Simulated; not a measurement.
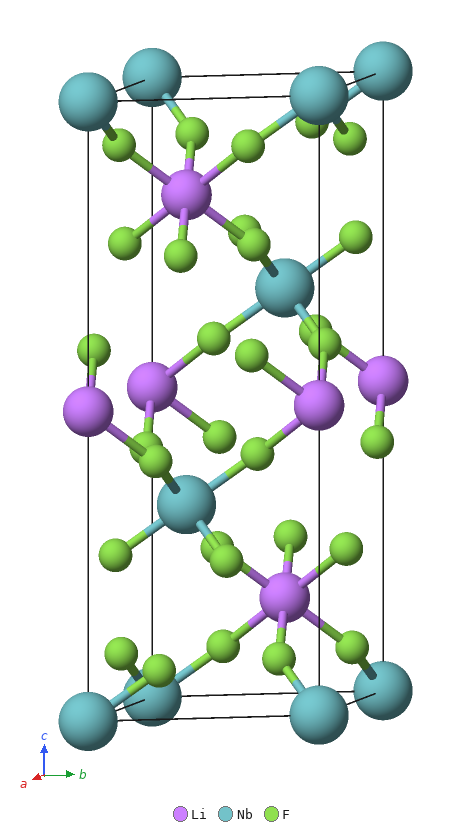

Crystal structure, ball-and-stick style, seen slightly off an axis. The wireframe shows the conventional unit cell.

LiNbF₆, space group R-3 (No. 148), a = 5.207 Å, b = 5.207 Å, c = 13.610 Å, α = 90.00°, β = 90.00°, γ = 120.00°. The initial geometry was a structure listed in the Materials Project. Earlier steps of the study, as a rule a relaxation of our own, may have changed the cell and positions, so they can lie some per cent off the listed ones. The program was used for an electronic-structure calculation on it.

This one geometry was computed with an electronic-structure code (DFT, plane waves, PAW) at five levels of theory: PBE with spin-orbit coupling, PBE, PBE0, HSE06 and r2SCAN. It was relaxed beforehand with r2SCAN.

Which level gives the highest pressure at this volume, and what does that say about its equilibrium volume?

Answer. Highest: PBE with spin-orbit coupling (3.5 GPa) and PBE (3.5 GPa), which points to the largest equilibrium volume. Lowest, with the smallest volume: PBE0 (-0.8 GPa) and HSE06 (-0.8 GPa). Levels within 0.5 GPa of each other can't be told apart.

How does the band gap change with the level of theory?

Answer. PBE with spin-orbit coupling: a gap of 5.58 eV, indirect; PBE: a gap of 5.62 eV, indirect; r2SCAN: a gap of 6.13 eV, indirect; HSE06: a gap of 7.61 eV, indirect; PBE0: a gap of 8.41 eV, indirect.

Collect the results in a table.

Answer.
| level | cutoff (eV) | k-mesh of the run's cell | gap (eV) | pressure (GPa) |
| --- | --- | --- | --- | --- |
| PBE with spin-orbit coupling | 420 | 6×6×6 | 5.58 | 3.5 |
| PBE | 420 | 6×6×6 | 5.62 | 3.5 |
| PBE0 | 420 | 4×4×4 | 8.41 | -0.8 |
| HSE06 | 420 | 4×4×4 | 7.61 | -0.8 |
| r2SCAN | 500 | 6×6×6 | 6.13 | 0.0 |

Gaps are taken on the k-mesh, the band path or extra points of each run.

Timing: 5 timed runs behind this (inputs of 8 atoms) needed 7 to 82 s of wall time each (median 24 s), on 4 threads of Arm Neoverse V1. Among them: PBE band structure, 7 s; r2SCAN single point, 7.6 s; PBE0 single point, 74 s; HSE06 single point, 82 s. Launch command: `dft run input.yaml --threads 4 --pin off --max-ram 5529MiB --backend cpu --events-out ev --progress --plain --runs-dir out`. Each time covers all that its run computed. The hosts were shared, and the program was a development build.
